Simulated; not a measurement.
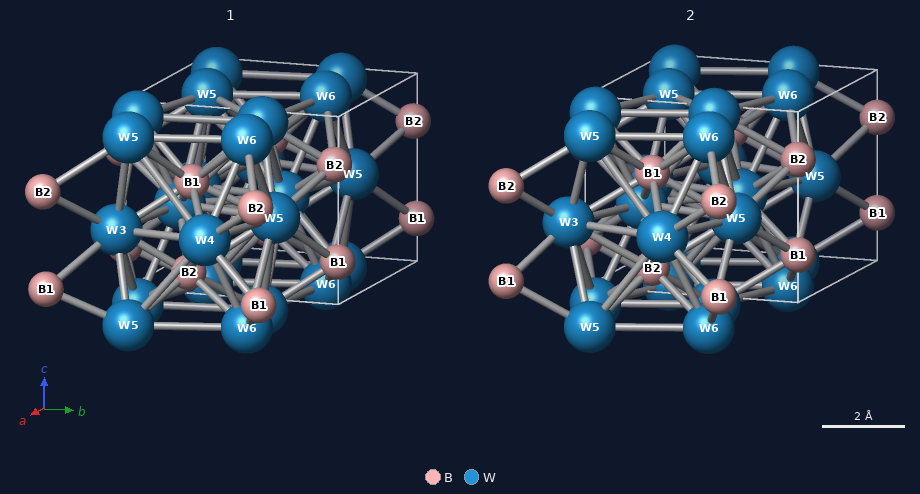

Two geometries of solid BW$_{2}$ (built on the BW2-type type): one is the relaxed structure, the other was perturbed away from it. A ball-and-stick model of the conventional cell (2 times the calculation's cell), repeated 2 × 1 × 1 with one cell outlined, seen slightly off an axis. Lengths and directions refer to the drawn axes.

Level of theory: DFT PBE, scalar-relativistic, plane waves, PAW. (plane-wave cutoff 420 eV; k-point mesh 8 × 8 × 8; occupations gaussian; smearing width 0.05 eV; no spin polarisation)

Which one is perturbed?

Answer. Structure 1 is the perturbed one. The cell is strained by +0.1 % along [1 3 −1], −0.1 % along [2 −1 −1], −2.0 % roughly along [1 0 3] (volume −2.0 %) and atoms are displaced by up to 0.20 Å (root mean square over those that move 0.13 Å) relative to the cell: B1 0.13 Å roughly along [−1 −1 −3], W3 0.20 Å along [−1 3 −2]. No relaxation follows. Energy change: +210 meV per atom. Pressure: 0.0 GPa before, 15.0 GPa after. The principal stresses (compression positive) are 22.0 GPa along [−1 2 −3], 14.1 GPa along [1 −3 −3], 8.9 GPa along [3 1 0]. The largest force is 6.5 eV/Å, on W3, along [1 −3 2]. The forces mostly point back along the displacements (cosine −0.93). Near-neighbour distances before and after: B–W 2.392 → 2.107 to 2.589 Å, W–W 3.059 → 2.833 to 3.308 Å, W–W 2.699 → 2.475 to 2.796 Å, W–W 2.929 → 2.812 to 3.065 Å. The space group (tolerance 0.01 Å) goes from I4/mcm (No. 140) to P1 (No. 1).

Wall times with 6 atoms in the input: PBE single point, 17 s; PBE cell relaxation, 17 s. They ran on 4 threads of Arm Neoverse V2. Launch command: `dft run input.yaml --threads 4 --pin off --max-ram 7168MiB --backend cpu --events-out ev --progress --plain --runs-dir out`. This isn't a like-for-like benchmark. The hosts were shared, and the program was a development build.
